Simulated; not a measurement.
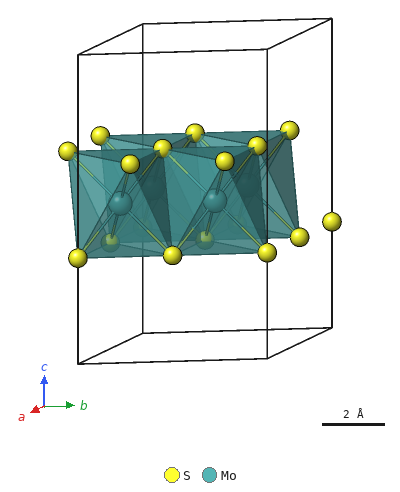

**Figure 1.** The structure as given in the input (polyhedral view of the 2 × 2 repeat of the cell, with the vacuum cut short, seen slightly off an axis; polyhedra are completed across the faces of the cell). An atom can appear more than once, as a periodic image.

MoS2: geometry relaxation (part 1 of 2)

The run: geometry relaxation of MoS2 (slab, 3 atoms in the cell). Method and program: DFT PBE+D3(BJ), scalar-relativistic, plane waves, PAW, no spin polarisation.

The structure derives from an entry of the Crystallography Open Database. It belongs to a series of runs on one base structure; here: strain along x -0.020, atoms relaxed.

**Output**
```
Warning: output.stress: scf.convergence.dr2_threshold = 1e-7 eV (the SCF's general default) is looser than the 3e-10 eV advised for a printed stress (1e-10 eV for each atom of the cell: 3). What an SCF threshold leaves in a stress goes as its square root, and in the free energy as the threshold itself, and one threshold admits the most on a small cell: of the crystals measured, under no hybrid functional and no lock of the moments, on runs that ended without the residual-converged pass, on stresses that held no estimate of that error, the worst erred by over 100 MPa in a component at 1e-7 eV an atom and by under 5 at 1e-10. Every solve of this run answers to scf.convergence.dr2_threshold, and the tensor of one is reported: a single SCF on the reported geometry and on this run's grids (its basis.xc_grid and basis.ecutrho_ratio typed), with scf.convergence.dr2_threshold at 3e-10 eV or tighter, prints it and tightens no other solve. Else set scf.convergence.dr2_threshold to 3e-10 eV or tighter. The threshold is an SCF's pass mark: one that does not reach it within its budget of iterations ends unconverged, or closes short of it on a stop that the run arms, and scf.convergence.dr2_threshold's page says what that costs each kind of run
Engine: dft, x86_64-unknown-linux-gnu
Pseudopotentials: kind: paw
Pseudopotential: S, paw, valence charge 6, recommended cutoff 420 eV (normal), S.paw
Pseudopotential: Mo, paw, valence charge 14, recommended cutoff 420 eV (normal), Mo.paw
Functional definition: PBE
  parameter kappa = 0.804
  parameter beta = 0.06672455060314922
  exchange = pbe_x(kappa = kappa, mu = beta*pi^2/3)
  correlation = pbe_c(beta = beta)
Crystal: 3 atoms, lattice volume = 270.471 Å³
Basis set: ecut = 420 eV, 5241 PW (Γ), exchange–correlation on 48×48×450 points (8 copies of the dense FFT grid, shifted against one another)
Bands: 17, of which v1, the nominal top of the filled ones, is band 13 counted from 1 (12 counted from 0)
Symmetry: 4 space group operations
Space group: C2/m (ITA 12), of the structure as read, at distance tolerance 6.5e-5 Å
k-points: 91 of 324
Non-local potential: S, projectors of the file, l = 0: 2, l = 1: 2, l = 2: 2
Non-local potential: Mo, projectors of the file, l = 0: 3, l = 1: 2, l = 2: 2, l = 3: 1
PAW form: soft (Blöchl's): semilocal exchange-correlation on the pseudo side does not see the compensation charge
PAW one-centre angular grid: S, 110 points (default); XC on 64 Gauss nodes
PAW one-centre angular grid: Mo, 590 points (default); XC on 64 Gauss nodes
Initial density: superposition of atomic densities (neutral atoms: chi_scale 0, normalization atom), corrected by the library's trained network
Initial wavefunctions: pseudopotential atomic-orbital guess
Functional: x = pbe(κ = 0.804, μ = 0.2195149727645171), c = pbe(β = 0.06672455060314922)
SCF iter   1: F=—  HF=-6762.912887 eV  |F-HF|=—  |Δ(HF+E_count)|=         —  Δρ=2.21e-3  dr2=1.58e-2  ethr=1.77e-3  ⟨swp⟩=14.3  Hψ=15456  notcnv=0
preconditioner: auto → LDOS  [metal: Δε(μ)=0.016 eV  Ē_g=8.039 eV  σ=0.100 eV  W_gap=0.09  n_scr=18 (ndim 8)  ℏωp=9.6 eV  f_vac=0.778  D(μ)=1.49/eV (n_scr^D=10)  β→1.0]
SCF iter   2: F=—  HF=-6762.912587 eV  |F-HF|=—  |Δ(HF+E_count)|=   3.00e-4  Δρ=6.30e-4  dr2=8.42e-4  ethr=6.07e-5  ⟨swp⟩=3.6  Hψ=4494  notcnv=0
SCF iter   3: F=—  HF=-6762.912352 eV  |F-HF|=—  |Δ(HF+E_count)|=   2.35e-4  Δρ=2.22e-4  dr2=1.41e-4  ethr=3.24e-6  ⟨swp⟩=3.3  Hψ=3640  notcnv=0
SCF iter   4: F=—  HF=-6762.912318 eV  |F-HF|=—  |Δ(HF+E_count)|=   3.39e-5  Δρ=4.23e-5  dr2=5.31e-6  ethr=5.41e-7  ⟨swp⟩=3.5  Hψ=3574  notcnv=0
iter 5 did not close the SCF: its close was put off for the readings that it lacked (scf_convergence_deferred on its scf_iter line)
SCF iter   5: F=-6762.912321 eV  HF=-6762.912321 eV  |F-HF|=3.14e-7  |Δ(HF+E_count)|=   2.69e-6  Δρ=8.57e-6  dr2=2.52e-7  ethr=2.04e-8  ⟨swp⟩=3.6  Hψ=3559  notcnv=0
SCF iter   6: F=-6762.912321 eV  HF=-6762.912321 eV  |F-HF|=3.94e-8  |Δ(HF+E_count)|=   3.80e-7  Δρ=2.95e-6  dr2=3.74e-8  ethr=9.71e-10  ⟨swp⟩=18.1  Hψ=20380  notcnv=0
SCF 1 converged in 6 iterations: F = -6762.912321 eV  dr2 = 3.74e-8
  greatest PAW one-centre occupation: 0.998 electrons in one spin orbital (limit 2), on the Mo atom at site 1 (counted from 0), in its partial waves of l = 0
relax step   1: F+E_penalty+E_count = -6762.91232146 eV  Δ(F+E_penalty+E_count) = +0.000e0 eV  max|allowed force component| = 2.674e-1 eV/Å  Δτ_max = 0.0000 Å  (6 SCF iters, dr2 threshold 2.50e-6 eV, accepted)
Initial density: handed on by an earlier stage of this run
Initial wavefunctions: those handed on with the density
iter 1 solved again at ethr=1.03e-5 eV; its pass at ethr=3.10e-3 eV (dr2=2.67e-3 eV) is discarded
SCF iter   1: F=—  HF=-6762.918237 eV  |F-HF|=—  |Δ(HF+E_count)|=         —  Δρ=7.63e-4  dr2=2.58e-3  ethr=1.03e-5  ⟨swp⟩=3.1  Hψ=7039  notcnv=0
preconditioner: auto → LDOS  [metal: Δε(μ)=0.011 eV  Ē_g=7.957 eV  σ=0.100 eV  W_gap=0.06  n_scr=18 (ndim 8)  ℏωp=9.6 eV  f_vac=0.777  D(μ)=1.40/eV (n_scr^D=8)  β→1.0]
SCF iter   2: F=—  HF=-6762.917979 eV  |F-HF|=—  |Δ(HF+E_count)|=   2.58e-4  Δρ=4.20e-4  dr2=7.81e-4  ethr=9.91e-6  ⟨swp⟩=3.0  Hψ=2983  notcnv=0
SCF iter   3: F=—  HF=-6762.917875 eV  |F-HF|=—  |Δ(HF+E_count)|=   1.04e-4  Δρ=7.11e-5  dr2=2.72e-5  ethr=3.00e-6  ⟨swp⟩=3.4  Hψ=3162  notcnv=0
iter 4 did not close the SCF: its close was put off until two iterations running show no level that it waits for move by more than its bar (scf_convergence_deferred on its scf_iter line)
SCF iter   4: F=-6762.917874 eV  HF=-6762.917874 eV  |F-HF|=3.70e-7  |Δ(HF+E_count)|=   5.65e-7  Δρ=1.33e-5  dr2=4.01e-7  ethr=1.72e-8  ⟨swp⟩=23.4  Hψ=21961  notcnv=0
SCF iter   5: F=-6762.917875 eV  HF=-6762.917874 eV  |F-HF|=1.07e-7  |Δ(HF+E_count)|=   4.12e-7  Δρ=2.70e-6  dr2=1.25e-8  ethr=1.54e-9  ⟨swp⟩=12.3  Hψ=15740  notcnv=0
SCF 2 converged in 5 iterations: F = -6762.917875 eV  dr2 = 1.25e-8
relax step   2: F+E_penalty+E_count = -6762.91787455 eV  Δ(F+E_penalty+E_count) = -5.553e-3 eV  max|allowed force component| = 5.473e-2 eV/Å  Δτ_max = 0.0228 Å  (5 SCF iters, dr2 threshold 4.47e-6 eV, accepted)
SCF iter   1: F=—  HF=-6762.918143 eV  |F-HF|=—  |Δ(HF+E_count)|=         —  Δρ=1.18e-4  dr2=6.29e-5  ethr=2.34e-6  ⟨swp⟩=3.0  Hψ=4493  notcnv=0
preconditioner: auto → LDOS  [metal: Δε(μ)=0.011 eV  Ē_g=7.962 eV  σ=0.100 eV  W_gap=0.06  n_scr=18 (ndim 8)  ℏωp=9.6 eV  f_vac=0.778  D(μ)=1.41/eV (n_scr^D=10)  β→1.0]
SCF iter   2: F=—  HF=-6762.918082 eV  |F-HF|=—  |Δ(HF+E_count)|=   6.06e-5  Δρ=6.26e-5  dr2=1.70e-5  ethr=2.42e-7  ⟨swp⟩=3.7  Hψ=4120  notcnv=0
SCF iter   3: F=—  HF=-6762.918082 eV  |F-HF|=—  |Δ(HF+E_count)|=   2.17e-7  Δρ=1.17e-5  dr2=7.25e-7  ethr=6.55e-8  ⟨swp⟩=3.3  Hψ=2943  notcnv=0
SCF iter   4: F=-6762.918082 eV  HF=-6762.918082 eV  |F-HF|=3.73e-8  |Δ(HF+E_count)|=   2.35e-8  Δρ=1.69e-6  dr2=7.73e-9  ethr=7.20e-10  ⟨swp⟩=20.1  Hψ=18840  notcnv=0
SCF 3 converged in 4 iterations: F = -6762.918082 eV  dr2 = 7.73e-9
relax step   3: F+E_penalty+E_count = -6762.91808225 eV  Δ(F+E_penalty+E_count) = -2.077e-4 eV  max|allowed force component| = 4.472e-3 eV/Å  Δτ_max = 0.0035 Å  (4 SCF iters, dr2 threshold 1.87e-7 eV, accepted)
iter 1 solved again at ethr=2.86e-11 eV; its pass at ethr=3.10e-3 eV (dr2=7.43e-9 eV) is discarded
SCF iter   1: F=—  HF=-6762.918058 eV  |F-HF|=—  |Δ(HF+E_count)|=         —  Δρ=1.74e-6  dr2=7.39e-9  ethr=2.86e-11  ⟨swp⟩=1.0  Hψ=5278  notcnv=0
preconditioner: auto → LDOS  [metal: Δε(μ)=0.012 eV  Ē_g=7.963 eV  σ=0.100 eV  W_gap=0.07  n_scr=18 (ndim 8)  ℏωp=9.6 eV  f_vac=0.778  D(μ)=1.41/eV (n_scr^D=10)  β→1.0]
SCF iter   2: F=-6762.918082 eV  HF=-6762.918082 eV  |F-HF|=5.17e-9  |Δ(HF+E_count)|=   2.44e-5  Δρ=1.00e-6  dr2=2.62e-9  ethr=2.84e-11  ⟨swp⟩=14.9  Hψ=15846  notcnv=0
SCF 4 converged in 2 iterations: F = -6762.918082 eV  dr2 = 2.62e-9
relax step   4: F+E_penalty+E_count = -6762.91808226 eV  Δ(F+E_penalty+E_count) = -2.194e-9 eV  max|allowed force component| = 4.447e-3 eV/Å  Δτ_max = 0.0000 Å  (2 SCF iters, accepted)
```

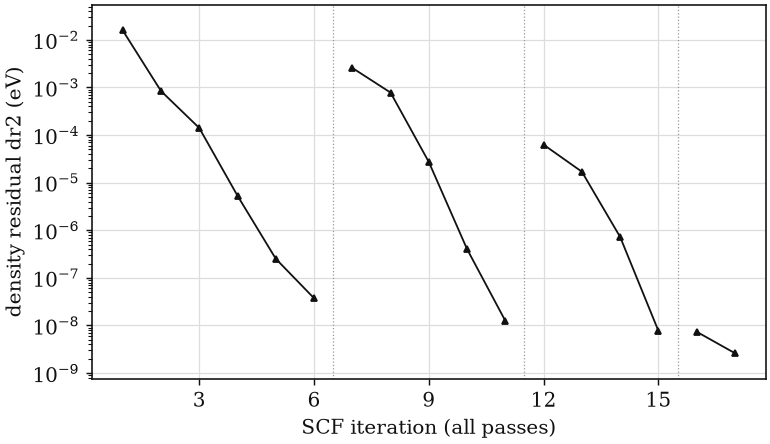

**Figure 2.** Convergence of the self-consistent field: density residual dr2 against the SCF iteration. The dotted lines part the SCF passes of the relaxation: geometry steps, rejected trials and re-solves on a re-selected basis. The passes take 6, 5, 4 and 2 iterations.

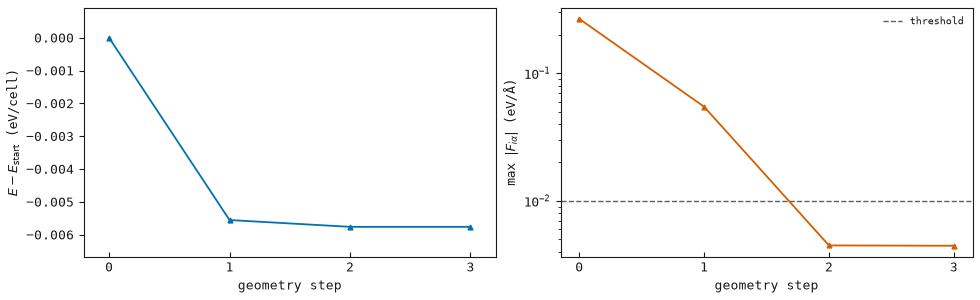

**Figure 3.** Progress of the relaxation, step by step (the first geometry is step 0 here and step 1 in the log).

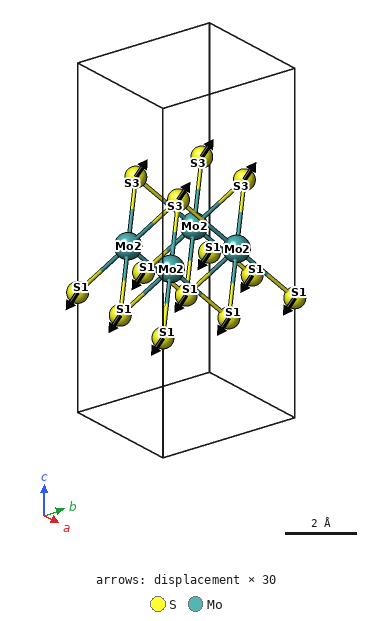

**Figure 4.** The starting structure with the displacements as black arrows, magnified 30 times (ball-and-stick view of the 2 × 2 repeat of the cell, with the vacuum cut short, seen slightly off an axis). After 3 geometry steps the energy has fallen by 5.8 meV per cell of the calculation. The largest force component goes from 0.27 to 0.0044 eV/Å. The largest moves, 0.021 Å, are those of S1 and S3. Mo stays in place. The cell doesn't change. Among the contacts that change: Mo2–S3 2.401 → 2.417 Å. (Atoms are counted from 1 in the order of the input.)

```
NSCF: frozen V_eff on 25 k-points
SCF converged after 2 iterations
Free energy (F): -6762.918082 eV
Harris-Foulkes:  -6762.918082 eV  (|F-HF|=5.17e-9)
Internal energy: -6762.911030 eV  (E = F + TS)
E sigma→0 (E₀):  -6762.914556 eV
Entropy (-TS):   -0.007052 eV (-2.351 meV/atom)
Fermi energy:    -5.068587 eV
--- Per-component energies (eV) ---
  E_band       = -576.219004
  E_kinetic    = 656.266852
  E_local      = -50396.572828  (includes V_loc(G=0)·N_el)
  E_nonlocal   = 199.520221
  E_hartree    = 24761.360195
  E_xc         = -378.264610
  E_vxc        = -404.674754  (∫ρ·V_xc dr)
  E_paw        = -4401.628377  (= ΣΔE_a)
  E_vpaw       = -153.483007  (= ΣTr[D̂ρ^β])
  E_aug_tail   = 0.000043  (compensation charges beyond the density's cutoff)
  E_ewald      = 22797.386485
  E_disp       = -0.979012  (pairwise vdW)
  E_smearing   = -0.007052  (= −TS)
  E_closure    = 0.000000  (closes the sum)
  Σ components = -6762.918082   (vs F -6762.918082, Δ=0.00e0)
--- Forces (eV/Å), atoms counted from 1 ---
  atom   1  S      0.00000000    -0.00444701     0.00208691
  atom   2  Mo    -0.00000000     0.00000000     0.00000000
  atom   3  S     -0.00000000     0.00444701    -0.00208691
  max |Σ_I F_I| component: 1.01e-28 eV/Å
--- 2D stress c σ (N/m, compression-positive) ---
        2.272577       0.000000       0.000000
        0.000000      -0.208233       0.000000
        0.000000       0.000000       0.000000
  P = ½ c Tr σ = 1.0322 N/m
--- Band table (eV; the first three rows and the last of 91) ---
  k-point 0: bands = ["-66.8222", "-40.9276", "-40.7528", "-40.7124", "-20.1358", "-19.0347", "-11.6404", "-8.7877", "-8.5707", "-8.2940", "-6.3677", "-5.9814", "-5.7700", "-5.0804", "-4.9073", "-1.8441", "-1.7673"]
```

Cost: the PBE+D3(BJ) relaxation behind this (3 atoms in its input) took 52 s (wall time) on 2 threads of Intel Xeon Platinum 8259CL (Skylake/Cascade Lake), with a peak memory of 0.8 GiB. The command was `dft run input.yaml --threads 2 --pin off --max-ram 5120MiB --backend cpu --events-out ev --progress --plain --runs-dir out`. The host was shared, so the time is rough. The program was a development build.
